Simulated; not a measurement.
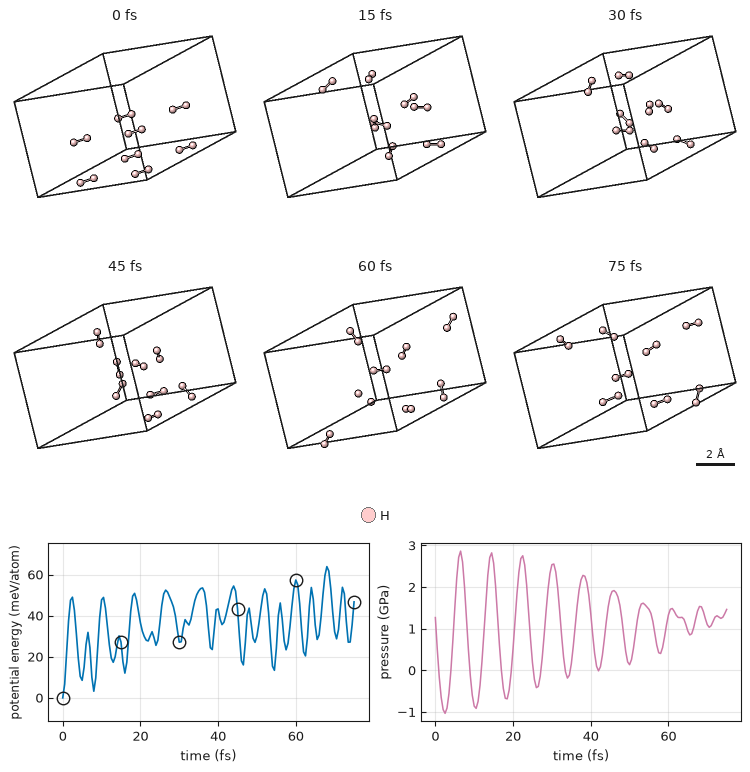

Molecular dynamics of a 16-atom cell of H (set up in Cmcm), 75 fs long. Frames and the history of the run. A ball-and-stick model of the simulation cell, seen from a free direction. Atoms that leave the cell re-enter on the other side.

All numbers below come from DFT PBE, scalar-relativistic, plane waves, PAW. Settings: plane-wave cutoff 420 eV; k-point mesh 2 × 2 × 2; Fermi-Dirac smearing 0.103 eV; volume 1.04 times that of the reference cell; Nosé-Hoover thermostat (NVT); set temperature 1200 K; time step 0.5 fs.

What do the frames and curves show?

In the second half of the run the atoms are, in the root-mean-square, this far from where they began (common drift taken out): H 1.92 Å. The molecules turn and drift from their places. The mean temperature in the second half is 957 K (standard deviation 93 K). The potential energy in the second half lies on average 38.5 meV per atom above the first frame. The mean pressure there is 1.2 GPa. The conserved quantity stays between 0 and 1.9 meV per atom of its start. A straight-line fit has a slope that amounts to +0.028 meV per atom over 75 fs (under 0.1 % of the mean kinetic energy), and the ripple about it is 3.4 % of the kinetic energy's fluctuation. With a drift under 2 % and a ripple under 7 %, the integration is accurate.

The run took of the order of 2.3 core-minutes on a shared host.
